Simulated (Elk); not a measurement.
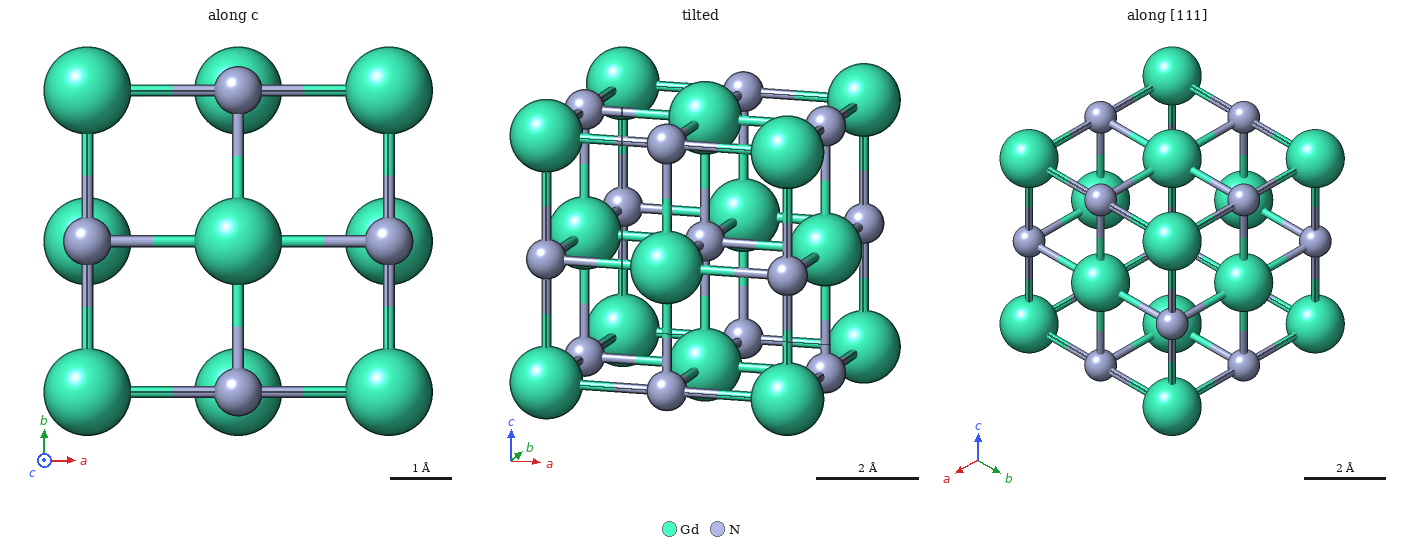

The image is a ball-and-stick drawing of a crystal, viewed along the c axis, slightly off an axis and along [111]. The frame is the conventional unit cell; atoms at its boundary are shown with their periodic copies.

Work out the formula from the picture.

GdN. The cell holds 4 Gd, 4 N, counting shared atoms by their share.

Which textbook structure type do you recognise?

Rock salt (NaCl type).

How many neighbours does N have, and of what kind?

Six Gd in an octahedral arrangement at about 2.5 Å.

The structure comes from a structure as deposited in the Crystallography Open Database. Earlier steps of the study may have refined or changed the cell and positions. It went into a calculation with Elk.

Time and hardware: the Elk run behind this (2 atoms in its input) took 2.1 min (wall time) on one thread (processor not recorded). The command was `OMP_NUM_THREADS=1 elk`.
